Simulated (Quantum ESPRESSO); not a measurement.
# TaRu (Cmmm) in Quantum ESPRESSO: phonons with LDA

Aim: the phonons of TaRu with LDA.

All numbers are computed with Quantum ESPRESSO 7.5; they aren't measurements. Logs are shortened: lines on timing, memory, paths and dates and some standing lists are left out, and cuts for length are marked.

## 1. The structure

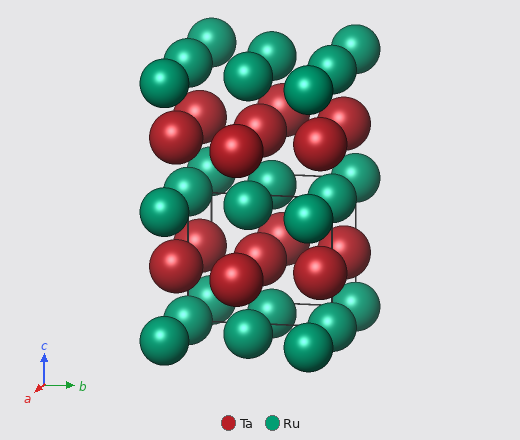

The structure, seen slightly off an axis (tantalum red, ruthenium teal).

The cell comes from a database or a generator and needn't be the stable form of this composition.

## 2. Phonons, LDA

pw.in reads:

```
&CONTROL
  calculation = 'scf'
  prefix = 'pwscf'
  outdir = './tmp'
  pseudo_dir = './pseudo'
  tprnfor = .true.
  tstress = .true.
  disk_io = 'low'
/
&SYSTEM
  ibrav = 0
  celldm(1) = 8
  nat = 2
  ntyp = 2
  ecutwfc = 52
  ecutrho = 312
  nbnd = 22
  occupations = 'smearing'
  smearing = 'mv'
  degauss = 0.00999582
/
&ELECTRONS
  conv_thr = 4d-10
  electron_maxstep = 120
  mixing_beta = 0.5
/
ATOMIC_SPECIES
Ta   180.9479 Ta.LDA_PW-JTH.UPF
Ru   101.0700 Ru.LDA_PW-JTH.UPF
CELL_PARAMETERS alat
  0.3907296945898  -0.5531259074829   0.0000000000000
  0.3907296945898   0.5531259074829   0.0000000000000
  0.0000000000000   0.0000000000000   0.9832299356054
ATOMIC_POSITIONS crystal
Ta     0.5000000000    0.5000000000    0.5000000000
Ru     0.0000000000    0.0000000000    0.0000000000
K_POINTS automatic
10 10 7 0 0 0
```

relax.in reads:

```
&CONTROL
  calculation = 'vc-relax'
  prefix = 'pwscf'
  outdir = './tmp'
  pseudo_dir = './pseudo'
  tprnfor = .true.
  tstress = .true.
  disk_io = 'low'
  nstep = 40
  forc_conv_thr = 0.0001
  etot_conv_thr = 1d-06
/
&SYSTEM
  ibrav = 0
  celldm(1) = 8
  nat = 2
  ntyp = 2
  ecutwfc = 52
  ecutrho = 312
  nbnd = 22
  occupations = 'smearing'
  smearing = 'mv'
  degauss = 0.00999582
/
&ELECTRONS
  conv_thr = 4d-10
  electron_maxstep = 120
  mixing_beta = 0.5
/
&IONS
  ion_dynamics = 'bfgs'
/
&CELL
  cell_dynamics = 'bfgs'
  press = 0
  press_conv_thr = 0.2
/
ATOMIC_SPECIES
Ta   180.9479 Ta.LDA_PW-JTH.UPF
Ru   101.0700 Ru.LDA_PW-JTH.UPF
CELL_PARAMETERS alat
  0.3907296945898  -0.5531259074829   0.0000000000000
  0.3907296945898   0.5531259074829   0.0000000000000
  0.0000000000000   0.0000000000000   0.9832299356054
ATOMIC_POSITIONS crystal
Ta     0.5000000000    0.5000000000    0.5000000000
Ru     0.0000000000    0.0000000000    0.0000000000
K_POINTS automatic
10 10 7 0 0 0
```

scf2.in reads:

```
&CONTROL
  calculation = 'scf'
  prefix = 'pwscf'
  outdir = './tmp'
  pseudo_dir = './pseudo'
  tprnfor = .true.
  tstress = .true.
  disk_io = 'low'
/
&SYSTEM
  ibrav = 0
  celldm(1) = 8
  nat = 2
  ntyp = 2
  ecutwfc = 52
  ecutrho = 312
  nbnd = 22
  occupations = 'smearing'
  smearing = 'mv'
  degauss = 0.00999582
/
&ELECTRONS
  conv_thr = 1d-13
  electron_maxstep = 120
  mixing_beta = 0.5
  startingpot = 'file'
  startingwfc = 'file'
/
ATOMIC_SPECIES
Ta   180.9479 Ta.LDA_PW-JTH.UPF
Ru   101.0700 Ru.LDA_PW-JTH.UPF
CELL_PARAMETERS alat
  0.3851541550745  -0.5368148408928   0.0000000000000
  0.3851541550745   0.5368148408928   0.0000000000000
  0.0000000000000   0.0000000000000   0.9682724138869
ATOMIC_POSITIONS crystal
Ta     0.5000000000    0.5000000000    0.5000000000
Ru     0.0000000000    0.0000000000    0.0000000000
K_POINTS automatic
10 10 7 0 0 0
```

ph.in reads:

```
phonons of TaRu
&INPUTPH
  prefix = 'pwscf'
  outdir = './tmp'
  tr2_ph = 1d-18
  fildyn = 'dyn'
  niter_ph = 90
  alpha_mix(1) = 0.4
/
0.0000000000 0.0000000000 0.0000000000
```

dynmat.in reads:

```
&INPUT
  fildyn = 'dyn'
  asr = 'crystal'
  filout = 'dynmat.disp'
  fileig = 'dynmat.eig'
/
```

Potentials or basis: JTH 2.0 LDA.

Started as:

```console
OMP_NUM_THREADS=1 pw.x -in pw.in > pw.out
OMP_NUM_THREADS=1 pw.x -in relax.in > relax.out
OMP_NUM_THREADS=1 pw.x -in scf2.in > scf2.out
OMP_NUM_THREADS=1 ph.x -in ph.in > ph.out
OMP_NUM_THREADS=1 dynmat.x -in dynmat.in > dynmat.out
```

pw.out:

```text
This program is part of the open-source Quantum ESPRESSO suite
     for quantum simulation of materials; please cite
         "P. Giannozzi et al., J. Phys.:Condens. Matter 21 395502 (2009);
         "P. Giannozzi et al., J. Phys.:Condens. Matter 29 465901 (2017);
         "P. Giannozzi et al., J. Chem. Phys. 152 154105 (2020);
     in publications or presentations arising from this work. More details at

     file Ta.LDA_PW-JTH.UPF: wavefunction(s)  5S 6S 5P 6P 5D 0D renormalized
     file Ru.LDA_PW-JTH.UPF: wavefunction(s)  4P 0P 4D 0D renormalized
     Message from routine setup:
     using ibrav=0 with symmetry is DISCOURAGED, use correct ibrav instead

     G-vector sticks info
     --------------------
     sticks:   dense  smooth     PW     G-vecs:    dense   smooth      PW
     Sum         689     467    151                20273    11027    2079

     Using Slab Decomposition

     bravais-lattice index     =            0
     lattice parameter (alat)  =       8.0000  a.u.
     unit-cell volume          =     217.5983 (a.u.)^3
     number of atoms/cell      =            2
     number of atomic types    =            2
     number of electrons       =        29.00
     number of Kohn-Sham states=           22
     kinetic-energy cutoff     =      52.0000  Ry
     charge density cutoff     =     312.0000  Ry
     scf convergence threshold =      4.0E-10
     mixing beta               =       0.5000
     number of iterations used =            8  plain     mixing
     Exchange-correlation= SLA PW NOGX NOGC
                           (   1   4   0   0   0   0   0)

     celldm(1)=   8.000000  celldm(2)=   0.000000  celldm(3)=   0.000000
     celldm(4)=   0.000000  celldm(5)=   0.000000  celldm(6)=   0.000000

     crystal axes: (cart. coord. in units of alat)
               a(1) = (   0.390730  -0.553126   0.000000 )
               a(2) = (   0.390730   0.553126   0.000000 )
               a(3) = (   0.000000   0.000000   0.983230 )

     reciprocal axes: (cart. coord. in units 2 pi/alat)
               b(1) = (  1.279657 -0.903953  0.000000 )
               b(2) = (  1.279657  0.903953 -0.000000 )
               b(3) = ( -0.000000  0.000000  1.017056 )

     PseudoPot. # 1 for Ta read from file:
     Ta.LDA_PW-JTH.UPF
     Pseudo is Projector augmented-wave + core cor, Zval = 13.0
     Generated using ATOMPAW code
     Shape of augmentation charge: SINC**2
     Using radial grid of 1120 points,  6 beta functions with:
                l(1) =   0
                l(2) =   0
                l(3) =   1
                l(4) =   1
                l(5) =   2
                l(6) =   2
     Q(r) pseudized with 0 coefficients

     PseudoPot. # 2 for Ru read from file:
     Ru.LDA_PW-JTH.UPF
     Pseudo is Projector augmented-wave + core cor, Zval = 16.0
     Generated using ATOMPAW code
     Shape of augmentation charge: SINC**2
     Using radial grid of 1080 points,  6 beta functions with:
                l(1) =   0
                l(2) =   0
                l(3) =   1
                l(4) =   1
                l(5) =   2
                l(6) =   2
     Q(r) pseudized with 0 coefficients

     atomic species   valence    mass     pseudopotential
     Ta               13.00   180.94790     Ta( 1.00)
     Ru               16.00   101.07000     Ru( 1.00)

      8 Sym. Ops., with inversion, found

   Cartesian axes

     site n.     atom                  positions (alat units)
         1        Ta     tau(   1) = (   0.3907297   0.0000000   0.4916150  )
         2        Ru     tau(   2) = (   0.0000000   0.0000000   0.0000000  )

     number of k points=   124  Marzari-Vanderbilt smearing, width (Ry)=  0.0100

     Number of k-points >= 100: set verbosity='high' to print them.

     Dense  grid:    20273 G-vectors     FFT dimensions: (  32,  32,  45)

     Smooth grid:    11027 G-vectors     FFT dimensions: (  25,  25,  40)

     Check: negative core charge=   -0.000004

     Initial potential from superposition of free atoms

     starting charge      28.9987, renormalised to      29.0000
     Starting wfcs are   36 randomized atomic wfcs

     Self-consistent Calculation

     iteration #  1     ecut=    52.00 Ry     beta= 0.50
     Davidson diagonalization with overlap
     ethr =  1.00E-02,  avg # of iterations =  4.3

     total energy              =   -1131.21943687 Ry
     estimated scf accuracy    <       0.55394208 Ry

     iteration #  2     ecut=    52.00 Ry     beta= 0.50
     Davidson diagonalization with overlap
     ethr =  1.91E-03,  avg # of iterations =  2.9

     total energy              =   -1131.14082200 Ry
     estimated scf accuracy    <       3.69402993 Ry

     iteration #  3     ecut=    52.00 Ry     beta= 0.50
     Davidson diagonalization with overlap
     ethr =  1.91E-03,  avg # of iterations =  1.9

     total energy              =   -1131.49755041 Ry
     estimated scf accuracy    <       0.00522478 Ry

     iteration #  4     ecut=    52.00 Ry     beta= 0.50
     Davidson diagonalization with overlap
     ethr =  1.80E-05,  avg # of iterations =  6.2

     total energy              =   -1131.49915807 Ry
     estimated scf accuracy    <       0.00409909 Ry

     iteration #  5     ecut=    52.00 Ry     beta= 0.50
     Davidson diagonalization with overlap
     ethr =  1.41E-05,  avg # of iterations =  1.1

     total energy              =   -1131.49960521 Ry
     estimated scf accuracy    <       0.00029104 Ry

     iteration #  6     ecut=    52.00 Ry     beta= 0.50
     Davidson diagonalization with overlap
     ethr =  1.00E-06,  avg # of iterations =  2.6

     total energy              =   -1131.49966427 Ry
     estimated scf accuracy    <       0.00009992 Ry

     iteration #  7     ecut=    52.00 Ry     beta= 0.50
     Davidson diagonalization with overlap
     ethr =  3.45E-07,  avg # of iterations =  1.0

     total energy              =   -1131.49967258 Ry
     estimated scf accuracy    <       0.00000174 Ry

     iteration #  8     ecut=    52.00 Ry     beta= 0.50
     Davidson diagonalization with overlap
     ethr =  5.99E-09,  avg # of iterations =  3.8

     total energy              =   -1131.49967362 Ry
     estimated scf accuracy    <       0.00000066 Ry

     iteration #  9     ecut=    52.00 Ry     beta= 0.50
     Davidson diagonalization with overlap
     ethr =  2.28E-09,  avg # of iterations =  1.1

     total energy              =   -1131.49967371 Ry
     estimated scf accuracy    <          5.1E-09 Ry

     iteration # 10     ecut=    52.00 Ry     beta= 0.50
     Davidson diagonalization with overlap
     ethr =  1.74E-11,  avg # of iterations =  4.8

     total energy              =   -1131.49967371 Ry
     estimated scf accuracy    <          9.0E-10 Ry

     iteration # 11     ecut=    52.00 Ry     beta= 0.50
     Davidson diagonalization with overlap
     ethr =  3.09E-12,  avg # of iterations =  2.0

     End of self-consistent calculation

     Number of k-points >= 100: set verbosity='high' to print the bands.

     the Fermi energy is    20.2100 ev

!    total energy              =   -1131.49967371 Ry
     total all-electron energy =     -1131.499674 Ry
     estimated scf accuracy    <          1.7E-10 Ry
     smearing contrib. (-TS)   =       0.00009124 Ry
     internal energy E=F+TS    =   -1131.49976496 Ry

     The total energy is F=E-TS. E is the sum of the following terms:
     one-electron contribution =     -53.99641554 Ry
     hartree contribution      =      47.88463371 Ry
     xc contribution           =     -46.61161378 Ry
     ewald contribution        =    -255.40584950 Ry
     one-center paw contrib.   =    -823.37051984 Ry

     convergence has been achieved in  11 iterations

     Forces acting on atoms (cartesian axes, Ry/au):

     atom    1 type  1   force =     0.00000000    0.00000000    0.00000000
     atom    2 type  2   force =     0.00000000    0.00000000    0.00000000

     Total force =     0.000000     Total SCF correction =     0.000000

     Computing stress (Cartesian axis) and pressure

          total   stress  (Ry/bohr**3)                   (kbar)     P=     -141.82
  -0.00089168   0.00000000   0.00000000         -131.17        0.00        0.00
   0.00000000  -0.00102743   0.00000000            0.00     -151.14        0.00
   0.00000000   0.00000000  -0.00097314            0.00        0.00     -143.15

=------------------------------------------------------------------------------=
   JOB DONE.
=------------------------------------------------------------------------------=
```

Wall time 29 min (1 thread of Arm Neoverse V2, shared host); peak memory 0.18 GiB.

Results:

| Property | Result |
| --- | --- |
| Free energy | -15394.9250 eV |
| Relaxed volume | 15.19 Å³/atom |
| Relaxed cell | a = 2.797 Å, b = 2.797 Å, c = 4.099 Å, α = 90.00°, β = 90.00°, γ = 108.68° |
| Space group after relaxing (to 0.05 Å) | Cmmm (No. 65) |
| Pressure after relaxing | 0.0 GPa |
| Band gap on the k mesh | none (metal or under the smearing width) |
| Highest phonon frequency at Γ | 220 cm⁻¹ |

Step by step:
| step | energy change (eV) | largest force (eV/Å) | pressure (GPa) | volume (Å³) |
| --- | --- | --- | --- | --- |
| 1 | 0.0000 | 0.0000 | -14.18 | 32.24 |
| 2 | -0.0794 | 0.0000 | 4.33 | 29.97 |
| 3 | -0.0878 | 0.0000 | -0.34 | 30.44 |
| 4 | -0.0885 | 0.0000 | -0.18 | 30.41 |
| 5 | -0.0886 | 0.0000 | 0.00 | 30.38 |
| 6 | -0.0886 | 0.0000 | 0.00 | 30.38 |
| 7 | -0.0886 | 0.0000 | 0.00 | 30.38 |
| 8 | -0.0886 | 0.0000 | 0.00 | 30.38 |
| 9 | -0.0886 | 0.0000 | 0.00 | 30.38 |
| 10 | -0.0886 | 0.0000 | 0.00 | 30.38 |
| 11 | -0.0886 | 0.0000 | 0.00 | 30.38 |

Final structure:
```yaml
crystal:
  lattice:
    - [1.63052, -2.27256, 0.00000]
    - [1.63052, 2.27256, 0.00000]
    - [0.00000, 0.00000, 4.09910]
  atoms:
    - { symbol: Ta, position: [0.50000, 0.50000, 0.50000] }
    - { symbol: Ru, position: [0.00000, 0.00000, 0.00000] }
```

Levels at points of the mesh, in eV from the Fermi level:
| k point | band 10 | band 11 | band 12 | band 13 | band 14 | band 15 | band 16 | band 17 | band 18 | band 19 |
| --- | --- | --- | --- | --- | --- | --- | --- | --- | --- | --- |
| (0.00, 0.00, 0.00) | -5.85 | -4.03 | -2.78 | -1.59 | -0.51 | -0.32 | 1.08 | 2.75 | 3.85 | 3.98 |
| (0.00, -0.50, 0.00) | -4.16 | -3.27 | -2.70 | -2.06 | -1.61 | -0.72 | 0.02 | 3.08 | 3.87 | 4.05 |
| (-0.50, -0.50, 0.00) | -5.78 | -5.52 | -4.42 | 0.94 | 1.34 | 2.02 | 3.29 | 4.40 | 5.54 | 7.19 |

Phonon frequencies in cm⁻¹ (negative: imaginary):
| q point | frequencies |
| --- | --- |
| (0.000, 0.000, 0.000) | 0 0 1 132 147 220 |

Optical modes at Γ, degenerate ones joined:
```tsv
cm⁻¹	components	symmetry	active in
132	1	B3u	IR
147	1	B2u	IR
220	1	B1u	IR
```

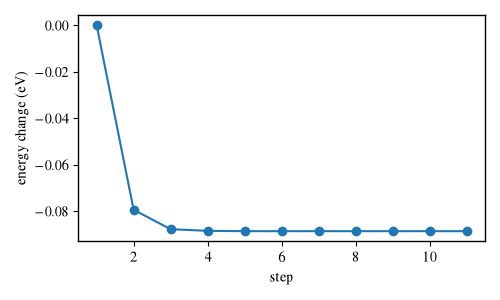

Energy along the run.

Caveat: the mesh is thin for the phonons of a metal. Spin-orbit coupling is left out, which matters for the levels of Ta.
